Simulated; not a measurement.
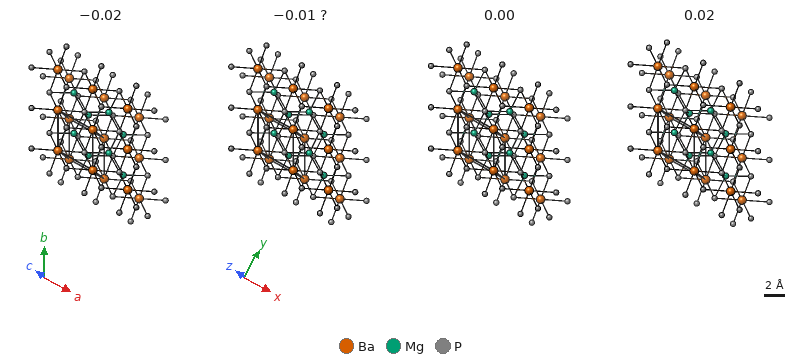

Solid BaMg2P2 (P-3m1): the cell is strained equally along x and y, with the atoms kept at their fractional coordinates. x, y and z are the Cartesian axes of the input. Style: ball-and-stick. Shown: the cell of the calculation, repeated 2 × 2 × 1 with one cell outlined, along the c axis, with a slight tilt.

Level of theory: DFT LDA, scalar-relativistic, plane waves, PAW. (plane-wave cutoff 420 eV; k-point mesh 9 × 9 × 4; occupations gaussian; smearing width 0.05 eV; no spin polarisation). Energies (free energies at the smearing named) are counted from the cell as listed in its source, which wasn't relaxed.

```csv
strain,ΔE (meV/atom)
−0.020,−10.1
−0.015,−9.1
−0.010,?
0.000,0.0
0.005,4.9
0.015,17.4
0.020,24.8
```

> Fill in the missing row.

A straight line between the two neighbours gives −6.1 meV/atom. A cubic through the four nearest rows (−0.020, −0.015, 0.000, 0.005) gives, with Lagrange weights, (−0.3000)(−10.1) + (1.0000)(−9.1) + (0.5000)(0.0) + (−0.2000)(4.9) = −7.1 meV/atom. The calculation gives −7.1 meV/atom, so the cubic is right to the digits shown and the straight line 1.0 meV/atom too high, as the curve bends upwards here.

The whole profile:

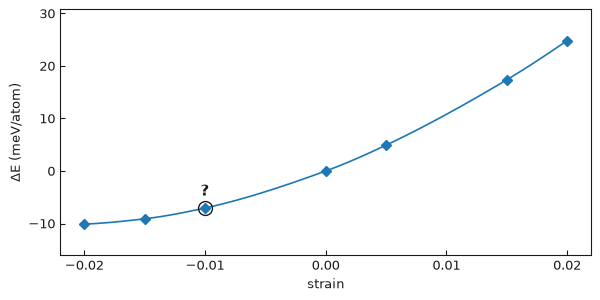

Run times: 7 of the runs behind this (LDA single point; inputs of 5 atoms) needed 6.4 to 7.3 s of wall time each (median 7 s), on one thread (processor not recorded). The program was a development build.
